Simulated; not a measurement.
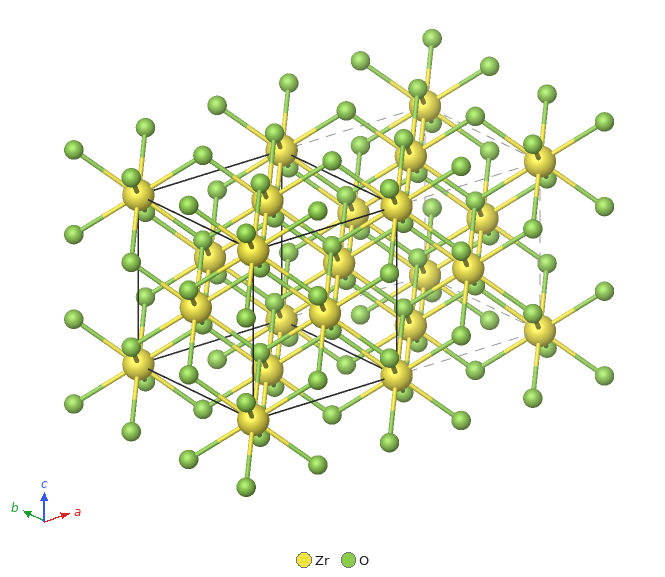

The image is a ball-and-stick drawing of a crystal, viewed from a general direction. The picture spans 2×1×1 cells, one conventional unit cell being drawn with solid lines. Some atoms of the next cells are drawn as well.

ZrO₂, space group Fm-3m (No. 225), a = 5.01 Å, b = 5.01 Å, c = 5.01 Å, α = 90.00°, β = 90.00°, γ = 90.00°.

All computed values are from DFT r2SCAN, scalar-relativistic, plane waves, PAW. Settings: plane waves up to 500 eV, k-points about 0.27 Å⁻¹ apart, Gaussian smearing of 0.05 eV, no spin polarisation.

What is the electronic character?

An insulator at this level, with a gap of 4.03 eV on the k-mesh (the true edges may lie between mesh points, so the gap can be somewhat smaller).

Under what pressure is the structure?

The computed pressure is 12.8 GPa (compressed: it would expand).

Starting structure: a structure as deposited in the Crystallography Open Database. The cell was then strained or its atoms displaced on purpose. It went into a calculation with the program.

At this level of theory the run's own cell isn't at rest (compressed, at 13 GPa), so its distances can differ from those at equilibrium, the more so the softer the solid.

Cost: the r2SCAN single point behind this (3 atoms in its input) needed 3.3 s (wall time) on 2 threads of Intel Xeon at 2.5 GHz (Skylake/Cascade Lake), with a peak memory of 0.4 GiB. Launch command: `dft run input.yaml --threads 2 --pin off --max-ram 5120MiB --backend cpu --events-out ev --progress --plain --runs-dir out`. The host was shared with other jobs. The program was a development build.
